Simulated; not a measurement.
## CdF₂: geometry relaxation

- system: CdF₂ (3 atoms in the cell)
- method: DFT PBEsol, scalar-relativistic, plane waves, PAW, no spin polarisation

The structure derives from an entry of the Crystallography Open Database.

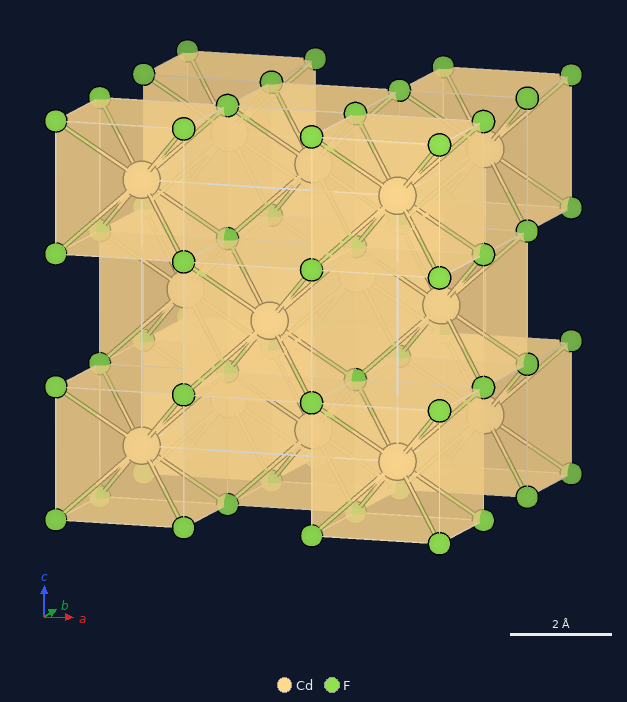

Fig. 1: The input geometry (polyhedral view of the cell 4 times as large as that of the calculation, set on its symmetry axes, seen slightly off an axis; polyhedra are completed across the faces of the cell).

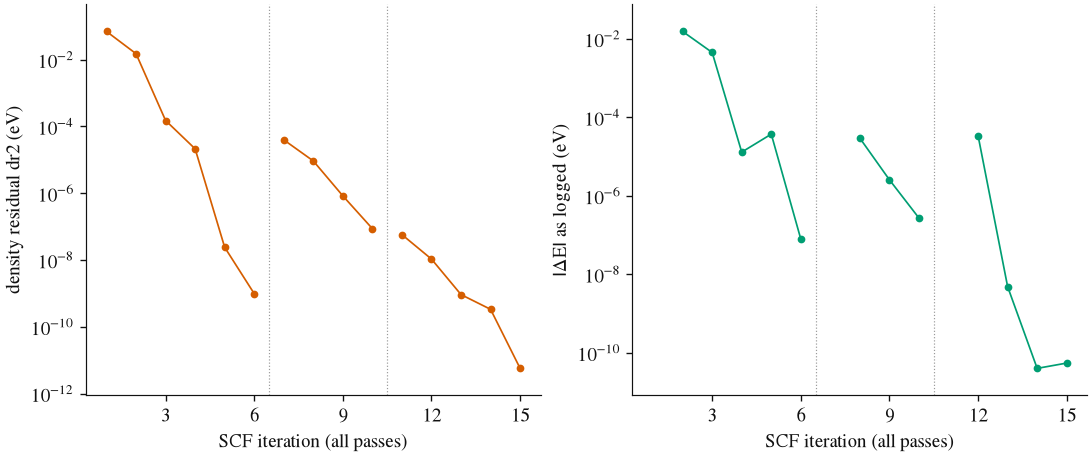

Fig. 2: Convergence of the self-consistent field: density residual dr2 and size of the energy change against the SCF iteration. The dotted lines part the SCF passes of the relaxation: geometry steps, rejected trials and re-solves on a re-selected basis. The passes take 6, 4 and 5 iterations.

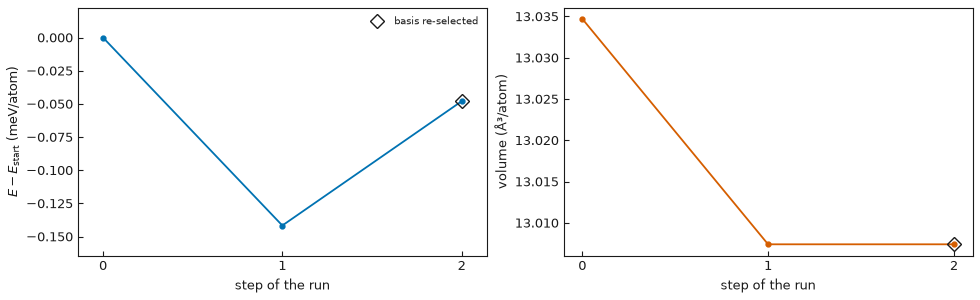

Fig. 3: Progress of the relaxation, step by step (the first geometry is step 0 here and step 1 in the log). The energy falls by 0.1 meV per atom in 1 geometry step. All forces vanish by symmetry, so only the cell relaxes. The pressure goes from −0.25 to −0.02 GPa. The atoms keep their places relative to the cell (all moves are under 0.005 Å). The volume changes by −0.2 %, with a = b = c 5.388 → 5.384 Å (−0.1 %). The space group stays Fm-3m (No. 225). A last SCF at the same geometry on a re-selected plane-wave basis shifts the energy by +0.1 meV per atom.

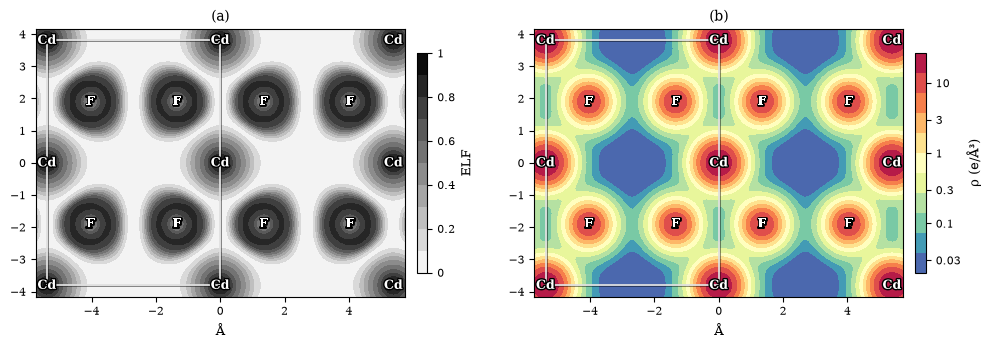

Fig. 4: (a) ELF; (b) valence electron density on the (101) plane of the conventional cell. Cd–F (2.33 Å): ρ is about 0.32 e/Å³ halfway; the ELF is about 0.10 at the midpoint, as expected for ionic bonding with no shared pair. Away from the nuclei the density in this plane falls to 0.007 e/Å³ at its lowest. The strong features right at Cd lie inside the PAW spheres (semicore, d or f shells) and say nothing about bonding. The fields are those of the smooth PAW valence density.

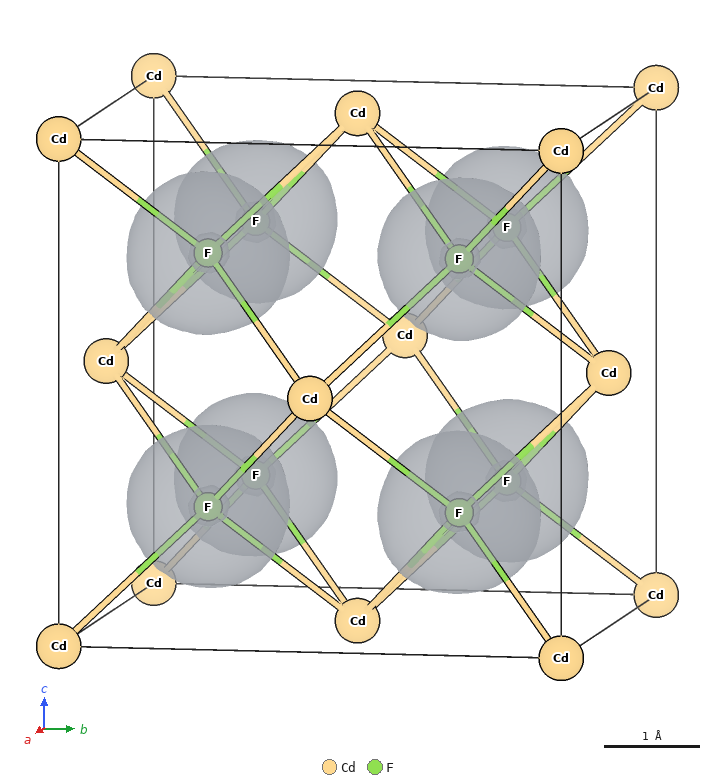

Fig. 5: Isosurface of the ELF at 0.6 (grey), seen slightly off an axis. Core shells and regions of very low density are left out. Sticks mark near contacts. The outline is the cell set on symmetry axes. Values along some short contacts: Cd–F (2.33 Å): the ELF peaks at about 0.80 in the valence shell of F, 0.6 Å from its nucleus, and drops to about 0.05 between the two atoms, which marks a largely ionic contact.

These pictures come from the run below.

Input file
```yaml
crystal:
  lattice:
    - [0.0, 2.694, 2.694]
    - [2.694, 0.0, 2.694]
    - [2.694, 2.694, 0.0]
  atoms:
    - { symbol: Cd, position: [0.0, 0.0, 0.0] }
    - { symbol: F, position: [0.25, 0.25, 0.25] }
    - { symbol: F, position: [0.75, 0.75, 0.75] }
basis:
  ecutwfc: 420
kpoints:
  mp_grid: { grid: [8, 8, 8] }
hamiltonian:
  xc: pbesol
scf:
  occupations: { method: gaussian, width: 0.02 }
output:
  forces: true
  stress: true
  eigenvalues: true
  write_density: true
  write_potential: true
  elf: true
  volumetric_format: npy
relax:
  adjacent_minimum: "off"
  f_tol: 0.005
  max_steps: 80
  cell: { stress_tol: 0.05 }
```

Launch command:
```bash
dft run input.yaml --threads 4 --pin off --max-ram 10240MiB --backend cpu --events-out ev --progress --plain --runs-dir out
```

What the program printed
```
Engine: dft, x86_64-unknown-linux-gnu
Pseudopotentials: kind: paw
Pseudopotential: Cd, paw, valence charge 20, recommended cutoff 420 eV (normal), Cd.paw
Pseudopotential: F, paw, valence charge 7, recommended cutoff 420 eV (normal), F.paw
Functional definition: PBEsol
  exchange = pbesol_x
  correlation = pbesol_c
Crystal: 3 atoms, lattice volume = 39.104 Å³
Basis set: ecut = 420 eV, 749 PW (Γ), exchange–correlation on 54×54×54 points (8 copies of the dense FFT grid, shifted against one another)
Bands: 21, of which v1, the nominal top of the filled ones, is band 17 counted from 1 (16 counted from 0)
Symmetry: 48 space group operations
Space group: Fm-3m (ITA 225), of the structure as read, at distance tolerance 3.4e-5 Å
k-points: 29 of 512
Non-local potential: Cd, projectors of the file, l = 0: 3, l = 1: 2, l = 2: 2, l = 3: 1
Non-local potential: F, projectors of the file, l = 0: 2, l = 1: 2, l = 2: 1
PAW form: soft (Blöchl's): semilocal exchange-correlation on the pseudo side does not see the compensation charge
PAW frozen core: Cd, regenerated for the run's functional, and the local potential with it (the file was generated under x = pbe(κ = 0.804, μ = 0.2195149727645171), c = pbe(β = 0.06672455060314922))
PAW frozen core: F, regenerated for the run's functional, and the local potential with it (the file was generated under x = pbe(κ = 0.804, μ = 0.2195149727645171), c = pbe(β = 0.06672455060314922))
PAW one-centre angular grid: Cd, 590 points (default); XC on 64 Gauss nodes
PAW one-centre angular grid: F, 110 points (default); XC on 64 Gauss nodes
Initial density: superposition of atomic densities (neutral atoms: chi_scale 0, normalization atom), corrected by the library's trained network
Initial wavefunctions: pseudopotential atomic-orbital guess
Functional: x = pbesol(κ = 0.804, μ = 0.12345679012345678), c = pbesol(β = 0.046)
SCF iter   1: F=—  HF=-9785.883482 eV  |F-HF|=—  |Δ(HF+E_count)|=         —  Δρ=1.67e-2  dr2=7.02e-2  ethr=1.77e-3  ⟨swp⟩=5.2  Hψ=2534  notcnv=0
preconditioner: auto → none  [insulator: Δε(μ)=2.747 eV  Ē_g=16.300 eV  σ=0.020 eV  W_gap=1.00  n_scr=14 (ndim 8)  ℏωp=30.3 eV  f_vac=0.125  D(μ)=0.00/eV (n_scr^D=0)  ε∞_Penn≈4.5]
SCF iter   2: F=—  HF=-9785.867954 eV  |F-HF|=—  |Δ(HF+E_count)|=   1.55e-2  Δρ=8.21e-3  dr2=1.51e-2  ethr=2.07e-4  ⟨swp⟩=2.0  Hψ=1334  notcnv=0
SCF iter   3: F=—  HF=-9785.863449 eV  |F-HF|=—  |Δ(HF+E_count)|=   4.51e-3  Δρ=8.47e-4  dr2=1.51e-4  ethr=4.43e-5  ⟨swp⟩=2.0  Hψ=1087  notcnv=0
SCF iter   4: F=—  HF=-9785.863462 eV  |F-HF|=—  |Δ(HF+E_count)|=   1.30e-5  Δρ=3.91e-4  dr2=2.14e-5  ethr=4.45e-7  ⟨swp⟩=2.1  Hψ=829  notcnv=0
SCF iter   5: F=—  HF=-9785.863500 eV  |F-HF|=—  |Δ(HF+E_count)|=   3.74e-5  Δρ=1.32e-5  dr2=2.41e-8  ethr=6.29e-8  ⟨swp⟩=2.8  Hψ=1109  notcnv=0
SCF iter   6: F=-9785.863500 eV  HF=-9785.863500 eV  |F-HF|=4.29e-9  |Δ(HF+E_count)|=   7.88e-8  Δρ=2.96e-6  dr2=9.85e-10  ethr=7.09e-11  ⟨swp⟩=4.8  Hψ=3221  notcnv=0
SCF 1 converged in 6 iterations: F = -9785.863500 eV  dr2 = 9.85e-10
  greatest PAW one-centre occupation: 1.000 electrons in one spin orbital (limit 2), on the Cd atom at site 0 (counted from 0), in its partial waves of l = 1
relax step   1: F+E_penalty+E_count = -9785.86349960 eV  Δ(F+E_penalty+E_count) = +0.000e0 eV  max|allowed force component| = 1.002e-17 eV/Å  Δτ_max = 0.0000 Å  P = -0.245 GPa  Ω = 39.104 Å³  (6 SCF iters, dr2 threshold 1.00e-7 eV, accepted)
Crystal: 3 atoms, lattice volume = 39.022 Å³
Initial density: handed on by an earlier stage of this run
Initial wavefunctions: those handed on with the density
iter 1 solved again at ethr=1.52e-7 eV; its pass at ethr=3.10e-3 eV (dr2=5.16e-5 eV) is discarded
SCF iter   1: F=—  HF=-9785.863898 eV  |F-HF|=—  |Δ(HF+E_count)|=         —  Δρ=2.60e-4  dr2=3.98e-5  ethr=1.52e-7  ⟨swp⟩=2.4  Hψ=2976  notcnv=0
preconditioner: auto → none  [insulator: Δε(μ)=2.939 eV  Ē_g=16.411 eV  σ=0.020 eV  W_gap=1.00  n_scr=14 (ndim 8)  ℏωp=30.3 eV  f_vac=0.125  D(μ)=0.00/eV (n_scr^D=0)  ε∞_Penn≈4.4]
SCF iter   2: F=—  HF=-9785.863928 eV  |F-HF|=—  |Δ(HF+E_count)|=   2.94e-5  Δρ=2.29e-4  dr2=9.28e-6  ethr=1.17e-7  ⟨swp⟩=2.0  Hψ=928  notcnv=0
SCF iter   3: F=—  HF=-9785.863925 eV  |F-HF|=—  |Δ(HF+E_count)|=   2.56e-6  Δρ=5.67e-5  dr2=8.36e-7  ethr=2.73e-8  ⟨swp⟩=2.0  Hψ=965  notcnv=0
SCF iter   4: F=-9785.863925 eV  HF=-9785.863925 eV  |F-HF|=4.23e-8  |Δ(HF+E_count)|=   2.71e-7  Δρ=1.90e-5  dr2=8.71e-8  ethr=4.43e-10  ⟨swp⟩=8.9  Hψ=3945  notcnv=0
SCF 2 converged in 4 iterations: F = -9785.863925 eV  dr2 = 8.71e-8
relax step   2: F+E_penalty+E_count = -9785.86392482 eV  Δ(F+E_penalty+E_count) = -4.252e-4 eV  max|allowed force component| = 4.819e-17 eV/Å  Δτ_max = 0.0000 Å  P = -0.002 GPa  Ω = 39.022 Å³  energy of the carried Pulay correction = +3.620e-4 eV  (4 SCF iters, dr2 threshold 1.50e-7 eV, accepted)
Initial wavefunctions: pseudopotential atomic-orbital guess (no wavefunctions were taken with the density)
iter 1 solved again at ethr=1.52e-8 eV; its pass at ethr=3.10e-3 eV (dr2=5.18e-6 eV) is discarded
SCF iter   1: F=—  HF=-9785.863610 eV  |F-HF|=—  |Δ(HF+E_count)|=         —  Δρ=1.53e-5  dr2=5.77e-8  ethr=1.52e-8  ⟨swp⟩=3.0  Hψ=4278  notcnv=0
preconditioner: auto → none  [insulator: Δε(μ)=2.943 eV  Ē_g=16.410 eV  σ=0.020 eV  W_gap=1.00  n_scr=14 (ndim 8)  ℏωp=30.3 eV  f_vac=0.125  D(μ)=0.00/eV (n_scr^D=0)  ε∞_Penn≈4.4]
SCF iter   2: F=—  HF=-9785.863644 eV  |F-HF|=—  |Δ(HF+E_count)|=   3.42e-5  Δρ=8.22e-6  dr2=1.07e-8  ethr=1.70e-10  ⟨swp⟩=2.0  Hψ=986  notcnv=0
SCF iter   3: F=—  HF=-9785.863644 eV  |F-HF|=—  |Δ(HF+E_count)|=   4.85e-9  Δρ=1.92e-6  dr2=9.24e-10  ethr=3.14e-11  ⟨swp⟩=2.7  Hψ=1082  notcnv=0
SCF iter   4: F=—  HF=-9785.863644 eV  |F-HF|=—  |Δ(HF+E_count)|=  4.00e-11  Δρ=1.13e-6  dr2=3.35e-10  ethr=2.72e-12  ⟨swp⟩=2.1  Hψ=969  notcnv=0
SCF iter   5: F=-9785.863644 eV  HF=-9785.863644 eV  |F-HF|=7.28e-12  |Δ(HF+E_count)|=  5.46e-11  Δρ=1.94e-7  dr2=5.71e-12  ethr=1.00e-12  ⟨swp⟩=4.0  Hψ=2919  notcnv=0
SCF 3 converged in 5 iterations: F = -9785.863644 eV  dr2 = 5.71e-12
relax step   3: F+E_penalty+E_count = -9785.86364377 eV  Δ(F+E_penalty+E_count) = +2.810e-4 eV  max|allowed force component| = 3.547e-17 eV/Å  Δτ_max = 0.0000 Å  P = -0.020 GPa  Ω = 39.022 Å³  stress off target by 1.96e-2 GPa  SCF on the basis re-selected at this cell (its energy is not comparable with the rows above)  (5 SCF iters)
basis re-selected at this cell: Δ(F+E_penalty+E_count) = +2.810e-4 eV, ΔP = -0.017 GPa vs the last step (what re-selecting the basis moved, of the pressure what is left beyond the Pulay correction that the steps carried, after the strain that the cell walked since its last selection, with what the two solves' SCF thresholds leave and, on support functions, any second-order correction that the steps lacked; it is no measure of the basis error at this ecutwfc). This SCF's stress stands 1.96e-2 GPa from its target on what of the cell is left free (relax.cell.stress_tol is 5.00e-2 GPa) and its largest allowed force component is 3.55e-17 eV/Å (relax.f_tol is 5.00e-3 eV/Å): within both
SCF converged after 5 iterations
Free energy (F): -9785.863644 eV
Harris-Foulkes:  -9785.863644 eV  (|F-HF|=7.28e-12)
Internal energy: -9785.863644 eV  (E = F + TS)
E sigma→0 (E₀):  -9785.863644 eV
Fermi energy:    7.815094 eV
--- Per-component energies (eV) ---
  E_band       = -482.964924
  E_kinetic    = 916.819255
  E_local      = -4228.586381  (includes V_loc(G=0)·N_el)
  E_nonlocal   = 187.996414
  E_hartree    = 1869.632949
  E_xc         = -331.104834
  E_vxc        = -421.757065  (∫ρ·V_xc dr)
  E_paw        = -4404.542021  (= ΣΔE_a)
  E_vpaw       = -676.707183  (= ΣTr[D̂ρ^β])
  E_aug_tail   = 0.004032  (compensation charges beyond the density's cutoff)
  E_ewald      = -3796.509902
  E_core_change = 0.426845  (= ΣΔE_core)
  E_smearing   = -0.000000  (= −TS)
  E_closure    = -0.000000  (closes the sum)
  Σ components = -9785.863644   (vs F -9785.863644, Δ=0.00e0)
--- Forces (eV/Å), atoms counted from 1 ---
  atom   1  Cd    -0.00000000    -0.00000000     0.00000000
  atom   2  F     -0.00000000    -0.00000000    -0.00000000
  atom   3  F      0.00000000     0.00000000     0.00000000
  max |Σ_I F_I| component: 9.25e-18 eV/Å
--- Stress (GPa, compression-positive) ---
       -0.019648      -0.000000      -0.000000
       -0.000000      -0.019648      -0.000000
       -0.000000      -0.000000      -0.019648
  P = ⅓ Tr σ = -0.0196 GPa (-0.196 kbar)
--- Band table (eV; the first three rows and the last of 29) ---
  k-point 0: bands = ["-91.9082", "-53.0439", "-53.0439", "-53.0439", "-14.3798", "-13.2440", "0.7142", "0.7142", "0.7142", "1.9732", "1.9732", "5.3387", "5.3387", "5.3387", "5.8575", "5.8575", "5.8575", "9.2864", "18.8562", "18.8562", "18.8562"]
  k-point 1: bands = ["-91.9081", "-53.0443", "-53.0440", "-53.0440", "-14.3285", "-13.2894", "0.7745", "0.7745", "0.8832", "1.9541", "1.9541", "4.8556", "5.2358", "5.2358", "5.7402", "5.8650", "5.8650", "9.8780", "18.1424", "19.0898", "19.0898"]
  k-point 2: bands = ["-91.9081", "-53.0452", "-53.0442", "-53.0442", "-14.1891", "-13.4122", "0.9143", "0.9143", "1.3390", "1.9378", "1.9378", "4.1085", "4.9503", "4.9503", "5.2033", "5.8976", "5.8976", "11.1949", "16.9729", "19.6938", "19.6938"]
  k-point 28: bands = ["-91.9080", "-53.0457", "-53.0457", "-53.0449", "-13.7625", "-13.7625", "1.3021", "1.6637", "1.7107", "1.8584", "1.8584", "2.8208", "3.7310", "4.7869", "4.7869", "5.7210", "6.3435", "14.3316", "17.6389", "17.8865", "17.8865"]
--- Relaxed structure (2 steps of the walk, 2 accepted, 1 SCFs on fresh bases) ---
  F+E_penalty+E_count = -9785.86364377 eV   max|allowed force component| = 3.547e-17 eV/Å   (the final SCF, on the basis selected at the relaxed cell)
  cell:  # Å, volume = 39.0222 Å³
    - [2.547686016447795e-35, 2.692117242698244, 2.692117242698244]
    - [2.692117242698244, 1.3375351586350924e-34, 2.692117242698244]
    - [2.692117242698244, 2.692117242698244, -3.1846075205597433e-35]
  atoms:
    - { symbol: Cd, position: [-5.95746703905975e-36, 1.1418478491531186e-35, 3.9716446927065e-36] }
    - { symbol: F, position: [0.25, 0.25, 0.25] }
    - { symbol: F, position: [0.75, 0.75, 0.75] }
```

Trajectory as extended XYZ (Å, eV, eV/Å), 3 frames, from step=1 to step=3
```
3
Lattice="0.0000 2.6940 2.6940 2.6940 0.0000 2.6940 2.6940 2.6940 0.0000" Properties=species:S:1:pos:R:3:forces:R:3 step=1 energy=-9785.86350 pressure_GPa=-0.25
Cd    0.0000    0.0000    0.0000    0.0000   0.0000   0.0000
F     1.3470    1.3470    1.3470    0.0000   0.0000   0.0000
F     4.0410    4.0410    4.0410    0.0000   0.0000   0.0000
3
Lattice="0.0000 2.6921 2.6921 2.6921 0.0000 2.6921 2.6921 2.6921 0.0000" Properties=species:S:1:pos:R:3:forces:R:3 step=2 energy=-9785.86392 pressure_GPa=-0.00
Cd    0.0000    0.0000    0.0000    0.0000   0.0000   0.0000
F     1.3461    1.3461    1.3461    0.0000   0.0000   0.0000
F     4.0382    4.0382    4.0382    0.0000   0.0000   0.0000
3
Lattice="0.0000 2.6921 2.6921 2.6921 0.0000 2.6921 2.6921 2.6921 0.0000" Properties=species:S:1:pos:R:3:forces:R:3 step=3 energy=-9785.86364 pressure_GPa=-0.02
Cd    0.0000    0.0000    0.0000    0.0000   0.0000   0.0000
F     1.3461    1.3461    1.3461    0.0000   0.0000   0.0000
F     4.0382    4.0382    4.0382    0.0000   0.0000   0.0000
```

Results in brief

```csv
quantity,value
outcome,converged
space group (tolerance 0.01 Å),Fm-3m (225)
electrons treated,34
free energy,−9785.8636 eV
Fermi energy,7.815 eV
gap on the k-point mesh,2.94 eV
pressure,−0.02 GPa
final volume,39.02 Å³
largest force (length of the vector) at the end,under 0.001 eV/Å
final cell,"a = 3.807 Å, b = 3.807 Å, c = 3.807 Å, α = 60.00°, β = 60.00°, γ = 60.00°"
hardware,"4 threads of Intel Xeon @ 2.70GHz, 189 GiB of memory available, shared host"
wall time,2.3 s (CPU time 6.3 s)
peak memory,0.36 GiB
```
